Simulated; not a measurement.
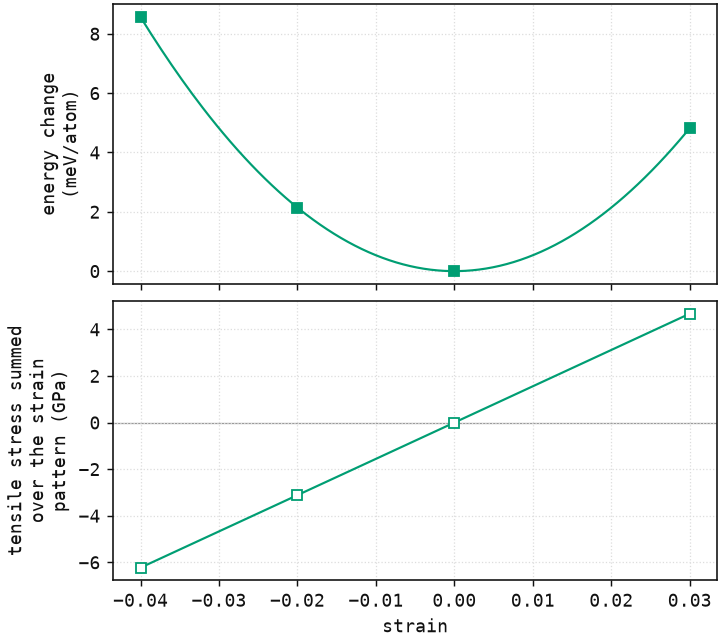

Calculation: homogeneous strain of a crystal along one Voigt pattern with engineering shear, fractional coordinates fixed, by plane-wave density functional theory with PAW datasets, free energies less that of the undisturbed cell; scalar-relativistic. Level: r2SCAN, no spin polarisation.

```tsv
setting	value
wave cutoff	500 eV
k mesh	14×14×14
occupations	Gaussian
smearing width	0.15 eV
k shift	(0, 0, 0) (mesh steps)
start	relaxed
strain pattern	(0, 0, 0, 1, 0, 0) (xx yy zz yz xz xy with engineering shear)
```

Structure:
```
CELL_PARAMETERS angstrom
0.00000 2.80189 2.80189
2.80189 0.00000 2.80189
2.80189 2.80189 0.00000
ATOMIC_POSITIONS crystal
Al 0.50000 0.50000 0.50000
Ni 0.25000 0.25000 0.25000
Ni 0.00000 0.00000 0.00000
Ni 0.75000 0.75000 0.75000
```

Caption: Energy change and tensile stress summed over the strain pattern against strain for AlNi₃, space group Fm-3m (No. 225).

The energy rises on both sides of the starting structure, which is therefore the lowest of these points. The energy change is 8.56 meV/atom at strain −0.04 and 4.82 meV/atom at 0.03; the lowest computed point is at strain 0.00 (0.00 meV/atom), and no other minimum shows. The tensile stress summed over the strain pattern rises from −6.2 GPa at strain −0.04 to 4.7 GPa at 0.03, and changes sign near 0.00.

Keep in mind: no spin polarisation, a magnetic state may lie lower.

Time and hardware: 4 of the runs behind this (r2SCAN single point; inputs of 4 atoms) needed 17 to 87 s of wall time each, on one thread of Arm Neoverse V2. Launch command: `dft run input.yaml --threads 1 --pin off --max-ram 2560MiB --backend cpu --events-out ev --progress --plain --runs-dir out`. The hosts were shared with other jobs. The program was a development build.
